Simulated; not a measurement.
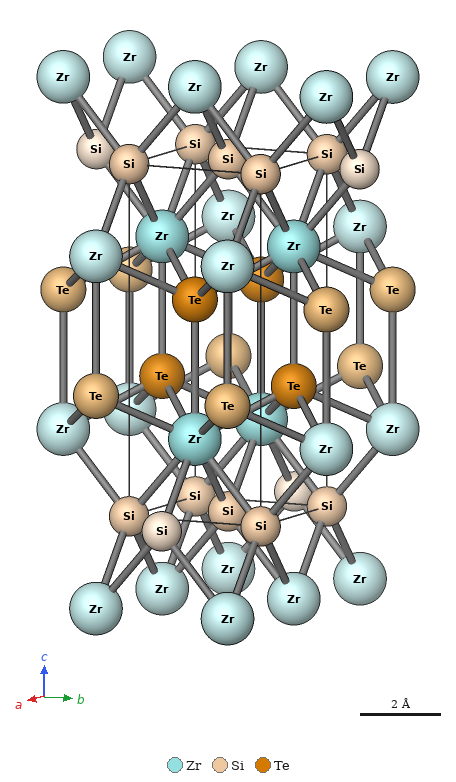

Fig. 1: The structure as given in the input (ball-and-stick view of the cell of the calculation, seen slightly off an axis; neighbours outside the cell are drawn fainter).

**ZrSiTe: geometry relaxation (part 1 of 2)**

ZrSiTe (P4/nmm, 6 atoms in the cell), computed with DFT PBE+D3(BJ), scalar-relativistic, plane waves, PAW, no spin polarisation.

The structure derives from an entry of the Crystallography Open Database.

### The input
```yaml
crystal:
  lattice:
    - [3.7079007559, 0.0, 0.0]
    - [0.0, 3.7079007559, 0.0]
    - [0.0, 0.0, 8.969985631]
  atoms:
    - { symbol: Zr, position: [0.0, 0.5, 0.2336034727] }
    - { symbol: Zr, position: [0.5, 0.0, 0.7663965273] }
    - { symbol: Si, position: [0.0, 0.0, 0.0] }
    - { symbol: Si, position: [0.5, 0.5, 0.0] }
    - { symbol: Te, position: [0.0, 0.5, 0.6297344661] }
    - { symbol: Te, position: [0.5, 0.0, 0.3702655339] }
basis:
  ecutwfc: 420
kpoints:
  mp_grid: { grid: [10, 10, 4] }
hamiltonian:
  xc: pbe
  dispersion: d3bj
scf:
  occupations: { method: gaussian, width: 0.01 }
output:
  forces: true
  stress: true
  eigenvalues: true
  write_density: true
  write_potential: true
  elf: true
  volumetric_format: npy
relax:
  adjacent_minimum: "off"
  f_tol: 0.005
  max_steps: 80
  cell: { stress_tol: 0.05 }
```

Launched with:
```bash
dft run input.yaml --threads 4 --pin off --max-ram 10240MiB --backend cpu --events-out ev --progress --plain --runs-dir out
```

### The program's output
```
Engine: dft, aarch64-unknown-linux-gnu
Pseudopotentials: kind: paw
Pseudopotential: Zr, paw, valence charge 12, recommended cutoff 420 eV (normal), Zr.paw
Pseudopotential: Si, paw, valence charge 4, recommended cutoff 420 eV (normal), Si.paw
Pseudopotential: Te, paw, valence charge 16, recommended cutoff 420 eV (normal), Te.paw
Functional definition: PBE
  parameter kappa = 0.804
  parameter beta = 0.06672455060314922
  exchange = pbe_x(kappa = kappa, mu = beta*pi^2/3)
  correlation = pbe_c(beta = beta)
Crystal: 6 atoms, lattice volume = 123.324 Å³
Basis set: ecut = 420 eV, 2405 PW (Γ), exchange–correlation on 50×50×120 points (8 copies of the dense FFT grid, shifted against one another)
Bands: 39, of which v1, the nominal top of the filled ones, is band 32 counted from 1 (31 counted from 0)
Symmetry: 16 space group operations
Space group: P4/nmm (ITA 129), of the structure as read, at distance tolerance 5.0e-5 Å
k-points: 63 of 400
Non-local potential: Zr, projectors of the file, l = 0: 3, l = 1: 2, l = 2: 2, l = 3: 2
Non-local potential: Si, projectors of the file, l = 0: 2, l = 1: 2, l = 2: 2
Non-local potential: Te, projectors of the file, l = 0: 2, l = 1: 2, l = 2: 2, l = 3: 2
PAW form: soft (Blöchl's): semilocal exchange-correlation on the pseudo side does not see the compensation charge
PAW one-centre angular grid: Zr, 590 points (default); XC on 64 Gauss nodes
PAW one-centre angular grid: Si, 110 points (default); XC on 64 Gauss nodes
PAW one-centre angular grid: Te, 590 points (default); XC on 64 Gauss nodes
Initial density: superposition of atomic densities (neutral atoms: chi_scale 0, normalization atom), corrected by the library's trained network
Initial wavefunctions: pseudopotential atomic-orbital guess
Functional: x = pbe(κ = 0.804, μ = 0.2195149727645171), c = pbe(β = 0.06672455060314922)
SCF iter   1: F=—  HF=-23607.097851 eV  |F-HF|=—  |Δ(HF+E_count)|=         —  Δρ=3.13e-3  dr2=6.10e-3  ethr=1.77e-3  ⟨swp⟩=7.2  Hψ=11025  notcnv=0
preconditioner: auto → Resta (q_TF=auto, 2.446 Å⁻¹)  ε∞=7.4  [insulator: Δε(μ)=0.032 eV  Ē_g=7.021 eV  σ=0.010 eV  W_gap=0.97  n_scr=30 (ndim 8)  ℏωp=17.7 eV  f_vac=0.000  D(μ)=0.18/eV (n_scr^D=0)  ε∞_Penn≈7.4]
SCF iter   2: F=—  HF=-23607.100049 eV  |F-HF|=—  |Δ(HF+E_count)|=   2.20e-3  Δρ=1.83e-3  dr2=2.30e-3  ethr=9.54e-6  ⟨swp⟩=2.8  Hψ=5388  notcnv=0  defer=119
SCF iter   3: F=—  HF=-23607.102075 eV  |F-HF|=—  |Δ(HF+E_count)|=   2.03e-3  Δρ=2.61e-4  dr2=2.11e-4  ethr=3.59e-6  ⟨swp⟩=2.1  Hψ=3686  notcnv=0  defer=119
SCF iter   4: F=—  HF=-23607.102033 eV  |F-HF|=—  |Δ(HF+E_count)|=   4.17e-5  Δρ=1.35e-4  dr2=4.15e-5  ethr=3.29e-7  ⟨swp⟩=2.6  Hψ=3944  notcnv=0  defer=119
SCF iter   5: F=—  HF=-23607.102105 eV  |F-HF|=—  |Δ(HF+E_count)|=   7.19e-5  Δρ=3.37e-5  dr2=2.78e-6  ethr=6.48e-8  ⟨swp⟩=2.0  Hψ=4211  notcnv=0  defer=119
SCF iter   6: F=-23607.102104 eV  HF=-23607.102104 eV  |F-HF|=1.27e-8  |Δ(HF+E_count)|=   8.31e-7  Δρ=7.57e-6  dr2=7.03e-8  ethr=1.56e-10  ⟨swp⟩=12.1  Hψ=19113  notcnv=0
SCF 1 converged in 6 iterations: F = -23607.102104 eV  dr2 = 7.03e-8
  greatest PAW one-centre occupation: 0.998 electrons in one spin orbital (limit 2), on the Te atom at site 5 (counted from 0), in its partial waves of l = 2
relax step   1: F+E_penalty+E_count = -23607.10210427 eV  Δ(F+E_penalty+E_count) = +0.000e0 eV  max|allowed force component| = 2.115e-2 eV/Å  Δτ_max = 0.0000 Å  P = +0.051 GPa  Ω = 123.324 Å³  (6 SCF iters, dr2 threshold 1.00e-7 eV, accepted)
Crystal: 6 atoms, lattice volume = 123.821 Å³
Basis set: ecut = 420 eV, 2423 PW (Γ), exchange–correlation on 50×50×120 points (8 copies of the dense FFT grid, shifted against one another)
Initial density: handed on by an earlier stage of this run
Initial wavefunctions: those handed on with the density
iter 1 solved again at ethr=7.88e-6 eV; its pass at ethr=3.10e-3 eV (dr2=5.04e-3 eV) is discarded
SCF iter   1: F=—  HF=-23607.106014 eV  |F-HF|=—  |Δ(HF+E_count)|=         —  Δρ=1.21e-3  dr2=5.03e-3  ethr=7.88e-6  ⟨swp⟩=3.2  Hψ=12629  notcnv=0
preconditioner: auto → Resta (q_TF=auto, 2.444 Å⁻¹)  ε∞=7.3  [insulator: Δε(μ)=0.026 eV  Ē_g=7.021 eV  σ=0.010 eV  W_gap=0.93  n_scr=30 (ndim 8)  ℏωp=17.7 eV  f_vac=0.000  D(μ)=0.61/eV (n_scr^D=2)  ε∞_Penn≈7.3]
SCF iter   2: F=—  HF=-23607.105271 eV  |F-HF|=—  |Δ(HF+E_count)|=   7.43e-4  Δρ=6.58e-4  dr2=1.14e-3  ethr=7.86e-6  ⟨swp⟩=2.0  Hψ=2941  notcnv=0
SCF iter   3: F=—  HF=-23607.105016 eV  |F-HF|=—  |Δ(HF+E_count)|=   2.55e-4  Δρ=1.25e-4  dr2=2.77e-5  ethr=1.78e-6  ⟨swp⟩=2.0  Hψ=3238  notcnv=0
SCF iter   4: F=—  HF=-23607.105105 eV  |F-HF|=—  |Δ(HF+E_count)|=   8.86e-5  Δρ=3.15e-5  dr2=1.80e-6  ethr=4.33e-8  ⟨swp⟩=2.0  Hψ=3265  notcnv=0
iter 5 did not close the SCF: its close was put off for the readings that it lacked (scf_convergence_deferred on its scf_iter line)
SCF iter   5: F=-23607.105105 eV  HF=-23607.105105 eV  |F-HF|=1.30e-8  |Δ(HF+E_count)|=   3.95e-8  Δρ=7.02e-6  dr2=5.65e-8  ethr=2.81e-9  ⟨swp⟩=2.3  Hψ=4309  notcnv=0
SCF iter   6: F=-23607.105105 eV  HF=-23607.105105 eV  |F-HF|=1.71e-10  |Δ(HF+E_count)|=   2.37e-8  Δρ=1.50e-6  dr2=2.28e-9  ethr=8.82e-11  ⟨swp⟩=6.4  Hψ=16039  notcnv=0
SCF 2 converged in 6 iterations: F = -23607.105105 eV  dr2 = 2.28e-9
relax step   2: F+E_penalty+E_count = -23607.10510472 eV  Δ(F+E_penalty+E_count) = -3.000e-3 eV  max|allowed force component| = 8.087e-2 eV/Å  Δτ_max = 0.0084 Å  P = -0.090 GPa  Ω = 123.821 Å³  energy of the carried Pulay correction = -9.645e-5 eV  (6 SCF iters, dr2 threshold 6.00e-7 eV, accepted)
Crystal: 6 atoms, lattice volume = 127.120 Å³
Basis set: ecut = 420 eV, 2471 PW (Γ), exchange–correlation on 50×50×120 points (8 copies of the dense FFT grid, shifted against one another)
iter 1 solved again at ethr=1.17e-4 eV; its pass at ethr=3.10e-3 eV (dr2=7.49e-2 eV) is discarded
SCF iter   1: F=—  HF=-23607.101910 eV  |F-HF|=—  |Δ(HF+E_count)|=         —  Δρ=6.00e-3  dr2=7.50e-2  ethr=1.17e-4  ⟨swp⟩=2.3  Hψ=12928  notcnv=0
preconditioner: auto → Resta (q_TF=auto, 2.433 Å⁻¹)  ε∞=7.3  [insulator: Δε(μ)=0.017 eV  Ē_g=6.935 eV  σ=0.010 eV  W_gap=0.67  n_scr=30 (ndim 8)  ℏωp=17.4 eV  f_vac=0.000  D(μ)=3.72/eV (n_scr^D=26)  ε∞_Penn≈7.3]
SCF iter   2: F=—  HF=-23607.089398 eV  |F-HF|=—  |Δ(HF+E_count)|=   1.25e-2  Δρ=3.22e-3  dr2=1.91e-2  ethr=1.17e-4  ⟨swp⟩=2.1  Hψ=3050  notcnv=0
SCF iter   3: F=—  HF=-23607.085455 eV  |F-HF|=—  |Δ(HF+E_count)|=   3.94e-3  Δρ=4.14e-4  dr2=2.59e-4  ethr=2.98e-5  ⟨swp⟩=3.0  Hψ=3820  notcnv=0
SCF iter   4: F=—  HF=-23607.085501 eV  |F-HF|=—  |Δ(HF+E_count)|=   4.59e-5  Δρ=1.06e-4  dr2=1.75e-5  ethr=4.05e-7  ⟨swp⟩=2.1  Hψ=3456  notcnv=0  defer=1
SCF iter   5: F=—  HF=-23607.085505 eV  |F-HF|=—  |Δ(HF+E_count)|=   3.90e-6  Δρ=3.11e-5  dr2=1.82e-6  ethr=2.73e-8  ⟨swp⟩=2.0  Hψ=4347  notcnv=0  defer=1
SCF iter   6: F=-23607.085505 eV  HF=-23607.085505 eV  |F-HF|=3.23e-8  |Δ(HF+E_count)|=   3.63e-7  Δρ=8.06e-6  dr2=9.40e-8  ethr=6.39e-10  ⟨swp⟩=11.0  Hψ=18564  notcnv=0
SCF 3 converged in 6 iterations: F = -23607.085505 eV  dr2 = 9.40e-8
relax step   3: F+E_penalty+E_count = -23607.08550546 eV  Δ(F+E_penalty+E_count) = +1.960e-2 eV  max|allowed force component| = 2.526e-1 eV/Å  Δτ_max = 0.0726 Å  P = -1.171 GPa  Ω = 127.120 Å³  energy of the carried Pulay correction = -7.272e-4 eV  (6 SCF iters, dr2 threshold 4.09e-7 eV, rejected (line search))
Crystal: 6 atoms, lattice volume = 125.049 Å³
Basis set: ecut = 420 eV, 2439 PW (Γ), exchange–correlation on 50×50×120 points (8 copies of the dense FFT grid, shifted against one another)
iter 1 solved again at ethr=4.18e-5 eV; its pass at ethr=3.10e-3 eV (dr2=2.68e-2 eV) is discarded
SCF iter   1: F=—  HF=-23607.107716 eV  |F-HF|=—  |Δ(HF+E_count)|=         —  Δρ=3.15e-3  dr2=2.69e-2  ethr=4.18e-5  ⟨swp⟩=2.6  Hψ=12738  notcnv=0
preconditioner: auto → Resta (q_TF=auto, 2.440 Å⁻¹)  ε∞=7.4  [insulator: Δε(μ)=0.053 eV  Ē_g=6.951 eV  σ=0.010 eV  W_gap=0.50  n_scr=30 (ndim 8)  ℏωp=17.6 eV  f_vac=0.000  D(μ)=2.26/eV (n_scr^D=8)  ε∞_Penn≈7.4]
SCF iter   2: F=—  HF=-23607.103369 eV  |F-HF|=—  |Δ(HF+E_count)|=   4.35e-3  Δρ=1.61e-3  dr2=5.68e-3  ethr=4.18e-5  ⟨swp⟩=2.2  Hψ=3115  notcnv=0
SCF iter   3: F=—  HF=-23607.102179 eV  |F-HF|=—  |Δ(HF+E_count)|=   1.19e-3  Δρ=2.21e-4  dr2=7.78e-5  ethr=8.87e-6  ⟨swp⟩=2.9  Hψ=3750  notcnv=0
SCF iter   4: F=—  HF=-23607.102241 eV  |F-HF|=—  |Δ(HF+E_count)|=   6.21e-5  Δρ=4.90e-5  dr2=2.96e-6  ethr=1.22e-7  ⟨swp⟩=2.0  Hψ=3311  notcnv=0
SCF iter   5: F=—  HF=-23607.102243 eV  |F-HF|=—  |Δ(HF+E_count)|=   1.62e-6  Δρ=1.35e-5  dr2=2.34e-7  ethr=4.62e-9  ⟨swp⟩=2.5  Hψ=4619  notcnv=0
SCF iter   6: F=—  HF=-23607.102243 eV  |F-HF|=—  |Δ(HF+E_count)|=   3.88e-8  Δρ=2.84e-6  dr2=9.13e-9  ethr=3.66e-10  ⟨swp⟩=2.0  Hψ=4323  notcnv=0
SCF iter   7: F=—  HF=-23607.102243 eV  |F-HF|=—  |Δ(HF+E_count)|=   4.38e-9  Δρ=6.61e-7  dr2=4.61e-10  ethr=1.43e-11  ⟨swp⟩=2.0  Hψ=4205  notcnv=0
SCF iter   8: F=-23607.102243 eV  HF=-23607.102243 eV  |F-HF|=0.00e0  |Δ(HF+E_count)|=  2.80e-10  Δρ=1.19e-7  dr2=1.84e-11  ethr=1.00e-12  ⟨swp⟩=6.3  Hψ=11623  notcnv=0
the search or the solves at the SCF's close seem to have found levels that the self-consistency loop had missed (the run counts 1). By its estimate they hold under 1e-12 electrons; where the run keeps them, the occupations were computed again with them
SCF 4 converged in 8 iterations: F = -23607.102243 eV  dr2 = 1.84e-11
relax step   4: F+E_penalty+E_count = -23607.10224272 eV  Δ(F+E_penalty+E_count) = +2.862e-3 eV  max|allowed force component| = 1.899e-1 eV/Å  Δτ_max = 0.0509 Å  P = +0.226 GPa  Ω = 125.049 Å³  energy of the carried Pulay correction = -3.332e-4 eV  (8 SCF iters, rejected (line search))
Crystal: 6 atoms, lattice volume = 124.221 Å³
iter 1 solved again at ethr=1.76e-5 eV; its pass at ethr=3.10e-3 eV (dr2=1.12e-2 eV) is discarded
SCF iter   1: F=—  HF=-23607.110039 eV  |F-HF|=—  |Δ(HF+E_count)|=         —  Δρ=2.36e-3  dr2=1.16e-2  ethr=1.76e-5  ⟨swp⟩=2.6  Hψ=13380  notcnv=0
preconditioner: auto → Resta (q_TF=auto, 2.443 Å⁻¹)  ε∞=7.4  [insulator: Δε(μ)=0.047 eV  Ē_g=6.986 eV  σ=0.010 eV  W_gap=0.50  n_scr=30 (ndim 8)  ℏωp=17.6 eV  f_vac=0.000  D(μ)=2.27/eV (n_scr^D=8)  ε∞_Penn≈7.4]
SCF iter   2: F=—  HF=-23607.107932 eV  |F-HF|=—  |Δ(HF+E_count)|=   2.11e-3  Δρ=1.19e-3  dr2=2.36e-3  ethr=1.76e-5  ⟨swp⟩=2.6  Hψ=4034  notcnv=0
SCF iter   3: F=—  HF=-23607.107474 eV  |F-HF|=—  |Δ(HF+E_count)|=   4.58e-4  Δρ=2.38e-4  dr2=7.06e-5  ethr=3.69e-6  ⟨swp⟩=2.2  Hψ=3765  notcnv=0
SCF iter   4: F=—  HF=-23607.107565 eV  |F-HF|=—  |Δ(HF+E_count)|=   9.13e-5  Δρ=5.42e-5  dr2=4.11e-6  ethr=1.10e-7  ⟨swp⟩=2.4  Hψ=3436  notcnv=0
SCF iter   5: F=—  HF=-23607.107568 eV  |F-HF|=—  |Δ(HF+E_count)|=   2.55e-6  Δρ=1.08e-5  dr2=1.70e-7  ethr=6.43e-9  ⟨swp⟩=2.4  Hψ=3773  notcnv=0
SCF iter   6: F=—  HF=-23607.107568 eV  |F-HF|=—  |Δ(HF+E_count)|=   7.49e-8  Δρ=2.06e-6  dr2=6.34e-9  ethr=2.65e-10  ⟨swp⟩=2.0  Hψ=3363  notcnv=0
SCF iter   7: F=—  HF=-23607.107568 eV  |F-HF|=—  |Δ(HF+E_count)|=   2.64e-9  Δρ=6.79e-7  dr2=4.01e-10  ethr=9.90e-12  ⟨swp⟩=2.0  Hψ=4348  notcnv=0
SCF iter   8: F=-23607.107568 eV  HF=-23607.107568 eV  |F-HF|=1.09e-11  |Δ(HF+E_count)|=  2.18e-11  Δρ=1.20e-7  dr2=1.78e-11  ethr=1.00e-12  ⟨swp⟩=6.1  Hψ=11664  notcnv=0
SCF 5 converged in 8 iterations: F = -23607.107568 eV  dr2 = 1.78e-11
relax step   5: F+E_penalty+E_count = -23607.10756783 eV  Δ(F+E_penalty+E_count) = -2.463e-3 eV  max|allowed force component| = 2.200e-2 eV/Å  Δτ_max = 0.0194 Å  P = +0.022 GPa  Ω = 124.221 Å³  energy of the carried Pulay correction = -1.738e-4 eV  (8 SCF iters, accepted)
Crystal: 6 atoms, lattice volume = 124.439 Å³
iter 1 solved again at ethr=5.94e-7 eV; its pass at ethr=3.10e-3 eV (dr2=3.80e-4 eV) is discarded
SCF iter   1: F=—  HF=-23607.107621 eV  |F-HF|=—  |Δ(HF+E_count)|=         —  Δρ=4.08e-4  dr2=4.13e-4  ethr=5.94e-7  ⟨swp⟩=3.0  Hψ=11765  notcnv=0
preconditioner: auto → Resta (q_TF=auto, 2.442 Å⁻¹)  ε∞=7.3  [insulator: Δε(μ)=0.049 eV  Ē_g=6.995 eV  σ=0.010 eV  W_gap=0.71  n_scr=30 (ndim 8)  ℏωp=17.6 eV  f_vac=0.000  D(μ)=3.56/eV (n_scr^D=26)  ε∞_Penn≈7.3]
SCF iter   2: F=—  HF=-23607.107548 eV  |F-HF|=—  |Δ(HF+E_count)|=   7.20e-5  Δρ=2.04e-4  dr2=8.94e-5  ethr=5.94e-7  ⟨swp⟩=2.2  Hψ=3305  notcnv=0
SCF iter   3: F=—  HF=-23607.107613 eV  |F-HF|=—  |Δ(HF+E_count)|=   6.48e-5  Δρ=3.79e-5  dr2=2.19e-6  ethr=1.40e-7  ⟨swp⟩=2.0  Hψ=3045  notcnv=0
SCF iter   4: F=—  HF=-23607.107611 eV  |F-HF|=—  |Δ(HF+E_count)|=   2.14e-6  Δρ=1.13e-5  dr2=1.86e-7  ethr=3.42e-9  ⟨swp⟩=2.1  Hψ=3250  notcnv=0
iter 5 did not close the SCF: its close was put off for the readings that it lacked (scf_convergence_deferred on its scf_iter line)
SCF iter   5: F=-23607.107611 eV  HF=-23607.107611 eV  |F-HF|=3.17e-10  |Δ(HF+E_count)|=   4.70e-8  Δρ=2.06e-6  dr2=7.22e-9  ethr=2.90e-10  ⟨swp⟩=2.5  Hψ=3740  notcnv=0
SCF iter   6: F=-23607.107611 eV  HF=-23607.107611 eV  |F-HF|=1.46e-11  |Δ(HF+E_count)|=   2.87e-9  Δρ=4.86e-7  dr2=2.82e-10  ethr=1.13e-11  ⟨swp⟩=5.3  Hψ=13429  notcnv=0
SCF 6 converged in 6 iterations: F = -23607.107611 eV  dr2 = 2.82e-10
relax step   6: F+E_penalty+E_count = -23607.10761125 eV  Δ(F+E_penalty+E_count) = -4.343e-5 eV  max|allowed force component| = 6.790e-3 eV/Å  Δτ_max = 0.0063 Å  P = -0.028 GPa  Ω = 124.439 Å³  energy of the carried Pulay correction = -2.159e-4 eV  (6 SCF iters, dr2 threshold 3.03e-8 eV, accepted)
Crystal: 6 atoms, lattice volume = 124.395 Å³
iter 1 solved again at ethr=1.36e-8 eV; its pass at ethr=3.10e-3 eV (dr2=8.70e-6 eV) is discarded
SCF iter   1: F=—  HF=-23607.107555 eV  |F-HF|=—  |Δ(HF+E_count)|=         —  Δρ=5.04e-5  dr2=1.06e-5  ethr=1.36e-8  ⟨swp⟩=2.2  Hψ=11527  notcnv=0
preconditioner: auto → Resta (q_TF=auto, 2.442 Å⁻¹)  ε∞=7.3  [insulator: Δε(μ)=0.051 eV  Ē_g=6.993 eV  σ=0.010 eV  W_gap=0.68  n_scr=30 (ndim 8)  ℏωp=17.6 eV  f_vac=0.000  D(μ)=3.51/eV (n_scr^D=26)  ε∞_Penn≈7.3]
SCF iter   2: F=—  HF=-23607.107638 eV  |F-HF|=—  |Δ(HF+E_count)|=   8.27e-5  Δρ=2.46e-5  dr2=2.08e-6  ethr=1.36e-8  ⟨swp⟩=2.0  Hψ=2975  notcnv=0
SCF iter   3: F=—  HF=-23607.107636 eV  |F-HF|=—  |Δ(HF+E_count)|=   1.36e-6  Δρ=5.71e-6  dr2=7.68e-8  ethr=3.24e-9  ⟨swp⟩=2.0  Hψ=3085  notcnv=0
iter 4 did not close the SCF: its close was put off for the readings that it lacked (scf_convergence_deferred on its scf_iter line)
SCF iter   4: F=-23607.107636 eV  HF=-23607.107636 eV  |F-HF|=5.53e-10  |Δ(HF+E_count)|=   1.37e-8  Δρ=1.63e-6  dr2=4.03e-9  ethr=1.20e-10  ⟨swp⟩=2.0  Hψ=3141  notcnv=0
iter 5 did not close the SCF: its close was put off for the readings that it lacked (scf_convergence_deferred on its scf_iter line)
SCF iter   5: F=-23607.107636 eV  HF=-23607.107636 eV  |F-HF|=0.00e0  |Δ(HF+E_count)|=  2.40e-10  Δρ=3.57e-7  dr2=1.51e-10  ethr=6.29e-12  ⟨swp⟩=2.0  Hψ=4246  notcnv=0
SCF iter   6: F=-23607.107636 eV  HF=-23607.107636 eV  |F-HF|=3.64e-12  |Δ(HF+E_count)|=  3.64e-11  Δρ=5.34e-8  dr2=4.68e-12  ethr=1.00e-12  ⟨swp⟩=5.0  Hψ=11959  notcnv=0
SCF 7 converged in 6 iterations: F = -23607.107636 eV  dr2 = 4.68e-12
relax step   7: F+E_penalty+E_count = -23607.10763644 eV  Δ(F+E_penalty+E_count) = -2.519e-5 eV  max|allowed force component| = 8.144e-4 eV/Å  Δτ_max = 0.0004 Å  P = +0.009 GPa  Ω = 124.395 Å³  energy of the carried Pulay correction = -2.075e-4 eV  (6 SCF iters, accepted)
Basis set: ecut = 420 eV, 2439 PW (Γ), exchange–correlation on 50×50×128 points (8 copies of the dense FFT grid, shifted against one another)
Initial wavefunctions: pseudopotential atomic-orbital guess (no wavefunctions were taken with the density)
iter 1 solved again at ethr=2.29e-7 eV; its pass at ethr=3.10e-3 eV (dr2=1.46e-4 eV) is discarded
SCF iter   1: F=—  HF=-23607.107803 eV  |F-HF|=—  |Δ(HF+E_count)|=         —  Δρ=1.08e-4  dr2=3.54e-7  ethr=2.29e-7  ⟨swp⟩=3.2  Hψ=18129  notcnv=0
preconditioner: auto → Resta (q_TF=auto, 2.442 Å⁻¹)  ε∞=7.3  [insulator: Δε(μ)=0.051 eV  Ē_g=6.994 eV  σ=0.010 eV  W_gap=0.68  n_scr=30 (ndim 8)  ℏωp=17.6 eV  f_vac=0.000  D(μ)=3.49/eV (n_scr^D=26)  ε∞_Penn≈7.3]
SCF iter   2: F=—  HF=-23607.107869 eV  |F-HF|=—  |Δ(HF+E_count)|=   6.60e-5  Δρ=5.49e-5  dr2=9.10e-8  ethr=5.53e-10  ⟨swp⟩=2.2  Hψ=4086  notcnv=0
SCF iter   3: F=—  HF=-23607.107889 eV  |F-HF|=—  |Δ(HF+E_count)|=   1.98e-5  Δρ=1.73e-6  dr2=4.03e-10  ethr=1.42e-10  ⟨swp⟩=2.1  Hψ=3096  notcnv=0
iter 4 did not close the SCF: its close was put off for the readings that it lacked (scf_convergence_deferred on its scf_iter line)
SCF iter   4: F=-23607.107889 eV  HF=-23607.107889 eV  |F-HF|=1.82e-11  |Δ(HF+E_count)|=   1.65e-8  Δρ=2.52e-7  dr2=4.41e-11  ethr=1.00e-12  ⟨swp⟩=2.0  Hψ=4270  notcnv=0
iter 5 did not close the SCF: its close was put off for the readings that it lacked (scf_convergence_deferred on its scf_iter line)
SCF iter   5: F=-23607.107889 eV  HF=-23607.107889 eV  |F-HF|=3.64e-12  |Δ(HF+E_count)|=  3.27e-11  Δρ=1.97e-8  dr2=7.36e-13  ethr=1.00e-12  ⟨swp⟩=1.0  Hψ=2457  notcnv=0
iter 6 did not close the SCF: its close was put off for the readings that it lacked (scf_convergence_deferred on its scf_iter line)
SCF iter   6: F=-23607.107889 eV  HF=-23607.107889 eV  |F-HF|=3.64e-12  |Δ(HF+E_count)|=  7.28e-12  Δρ=7.03e-9  dr2=4.85e-14  ethr=1.00e-12  ⟨swp⟩=1.0  Hψ=2457  notcnv=0
iter 7 did not close the SCF: its close was put off for the readings that it lacked (scf_convergence_deferred on its scf_iter line)
SCF iter   7: F=-23607.107889 eV  HF=-23607.107889 eV  |F-HF|=0.00e0  |Δ(HF+E_count)|=  3.64e-12  Δρ=1.88e-9  dr2=8.39e-15  ethr=1.00e-12  ⟨swp⟩=1.0  Hψ=2457  notcnv=0
SCF iter   8: F=-23607.107889 eV  HF=-23607.107889 eV  |F-HF|=3.64e-12  |Δ(HF+E_count)|=    0.00e0  Δρ=4.27e-10  dr2=3.02e-16  ethr=1.00e-12  ⟨swp⟩=2.9  Hψ=7482  notcnv=0
SCF 8 converged in 8 iterations: F = -23607.107889 eV  dr2 = 3.02e-16
relax step   8: F+E_penalty+E_count = -23607.10788933 eV  Δ(F+E_penalty+E_count) = -2.529e-4 eV  max|allowed force component| = 9.169e-4 eV/Å  Δτ_max = 0.0000 Å  P = +0.009 GPa  Ω = 124.395 Å³  stress off target by 1.04e-2 GPa  SCF on the basis re-selected at this cell (its energy is not comparable with the rows above)  (8 SCF iters)
```

A run of the PBE+D3(BJ) cell relaxation behind this (6 atoms in its input) took 60 s on 4 threads of Intel Xeon at 2.7 GHz, with a peak memory of 0.68 GiB. The host was shared with other jobs. The program was a development build.
